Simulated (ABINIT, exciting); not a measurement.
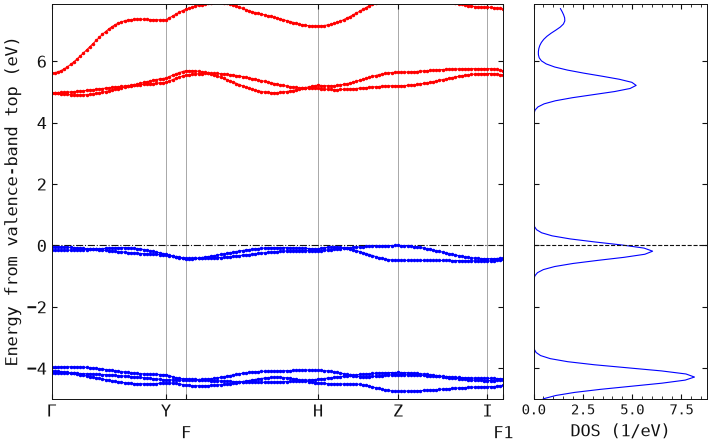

Band structure and density of states. Energies are counted from the top of the valence band. The path runs straight from each named point to the next. The DOS curve is built from the levels of the k mesh with Gaussians 0.55 eV wide, which also blur the band edges; ripples of that width can come from the mesh.

Question: Which system does the plot belong to?
A. fcc Mg, space group Fm-3m (No. 225), 1 atom in the primitive cell (cubic a = 4.489 Å); PBEsol
B. SiS$_{2}$, space group Ibam (No. 72), 6 atoms in the primitive cell (a = 6.18 Å, b = 6.18 Å, c = 6.18 Å, α = 126.51°, β = 78.94°, γ = 126.64°); PBE
C. CSO, space group Cm, 3 atoms in the primitive cell (a = 4.46 Å, b = 4.46 Å, c = 4.24 Å, α = 97.34°, β = 97.34°, γ = 108.73°); PBEsol

Answer: C. The material is gapped. The gap along this path is 4.90 eV and indirect, from the valence-band top at Z to the conduction-band bottom between Γ and Y; the smallest direct gap is 4.97 eV, between Γ and Y. At Γ the lowest conduction band lies only 0.06 eV higher. At Γ the top valence band lies only 0.04 eV lower. The top valence level at Z is a single band, not degenerate (spin aside). The top valence band spans 0.4 eV and the lowest conduction band 0.7 eV.

Level of theory: PBEsol, PseudoDojo NC SR PBEsol v0.4.1 standard, no spin polarisation, no spin-orbit coupling, 7×7×7 k mesh, 1143 eV cutoff, Fermi-Dirac smearing of 0.05 eV; code ABINIT.

LDA, GGA and most meta-GGA functionals understate gaps. The cell comes from a database of computed structures, and whether it is the stable form of this composition wasn't checked. In reduced coordinates of the cell that was run, Y is (0.378, 0.378, −0.546), F is (0.436, 0.436, −0.477), H is (0.321, 0.321, 0.385), Z is (0, 0, 0.5), I is (0.5, −0.5, 0.5) and F1 is (0.564, −0.436, 0.477).

Wall time of the runs: PBEsol band structure in ABINIT (3 atoms), 2.6 min on 4 MPI ranks of Intel Xeon Platinum 8488C (Sapphire Rapids); PBE band structure in ABINIT (6 atoms), 16 min on one thread of Arm Neoverse V1. The times give a sense of scale, and aren't a controlled comparison. The hosts were shared with other jobs, which can slow a run.
